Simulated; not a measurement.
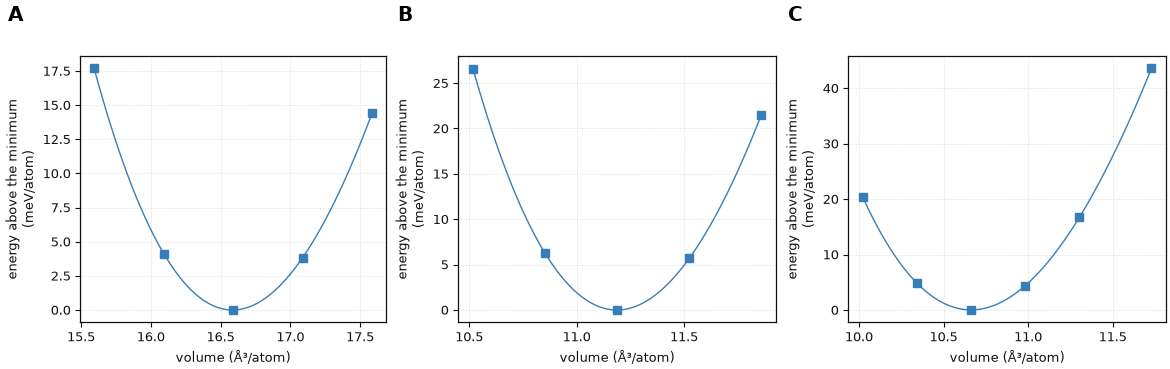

Each panel shows the energy above the minimum against volume for one of these solids: AlNi₂, P-3m1 (No. 164); CuO, Cccm (No. 66); ScGa₃, Pm-3m (No. 221).

Calculation: third-order Birch-Murnaghan fit to density functional energies at scaled volumes of the given relaxed cell, shape and atoms relaxed at each volume; energies count from the fitted minimum; plane waves with PAW datasets, Γ-centred k mesh. Level: PBEsol, no spin polarisation.

Q: Match the panels to the solids.

A: A is ScGa₃ (energy above the minimum from 0.0 meV/atom to 17.7 meV/atom, V0 16.59 Å³/atom, B0 85.3 GPa); B is AlNi₂ (energy above the minimum from 0.0 meV/atom to 26.6 meV/atom, V0 11.19 Å³/atom, B0 190 GPa); C is CuO (energy above the minimum from 0.0 meV/atom to 43.6 meV/atom, V0 10.66 Å³/atom, B0 153 GPa).

For AlNi₂, limits of the calculation: no spin polarisation, a magnetic state may lie lower.

For CuO, limits of the calculation: no spin polarisation, a magnetic state may lie lower.

Cost: 16 of the runs behind this (inputs of 4 to 6 atoms) took 5.4 s to 2.9 min of wall time each (median 62 s), on one thread of various AMD EPYC, Arm Neoverse and Intel Xeon processors. The hosts were shared, so the times are rough. The program was a development build.
